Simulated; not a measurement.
```
CELL_PARAMETERS angstrom
3.63000 0.00000 0.00000
0.00000 3.63000 0.00000
0.00000 0.00000 8.32000
ATOMIC_POSITIONS crystal
Hf 0.00000 0.50000 0.25900
Hf 0.50000 0.00000 0.74100
Si 0.00000 0.00000 0.00000
Si 0.50000 0.50000 0.00000
Se 0.00000 0.50000 0.61500
Se 0.50000 0.00000 0.38500
```

Space group P4/nmm; not relaxed (largest force 0.6 eV/Å); the calculation finds a residual pressure of about −2 GPa at this fixed cell.

Method: DFT r2SCAN, scalar-relativistic, plane waves, PAW.

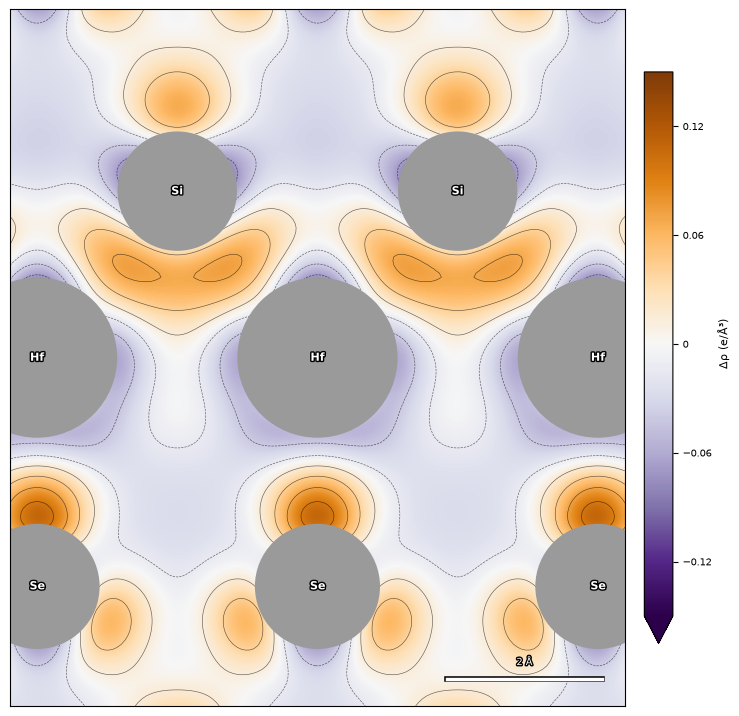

HfSiSe. Deformation density (self-consistent density less superposed neutral spherical atoms): a map on the (010) plane of the conventional cell, with grey discs over the atomic cores. Cores are masked to 1.0 Å (Hf), 0.8 Å (Si) and 0.8 Å (Se).

The plotted fields are those of the smooth pseudo-waves, so they aren't physical inside the PAW spheres.

### Describe the bonding charge.

Si–Si (2.57 Å): Δρ is +0.06 e/Å³ at the midpoint (this contact isn't in the plane drawn).
Hf–Se (2.77 Å): Δρ is +0.05 e/Å³ at the midpoint (this contact isn't in the plane drawn).
Hf–Si (2.82 Å): Δρ is +0.06 e/Å³ at the midpoint.
Over the whole cell, outside the masked cores, the largest gain, 0.11 e/Å³, lies 1.0 Å from a selenium nucleus, and the largest loss lies at the edge of the masked cores of Hf and Si.
In all about 0.24 e an atom is rearranged against the free atoms.
Bader charges: Hf +1.78, Si −0.67 and Se −1.10 e.

Timing: a run of the calculation behind this (6 atoms in its input) took 25 s (wall time) on 2 threads of Intel Xeon 6975P-C (Granite Rapids), with a peak memory of 0.79 GiB. The command was `dft run input.yaml --threads 2 --pin off --max-ram 4096MiB --backend cpu --events-out ev --progress --plain --runs-dir out`. The host was shared, so the time is rough. The program was a development build.
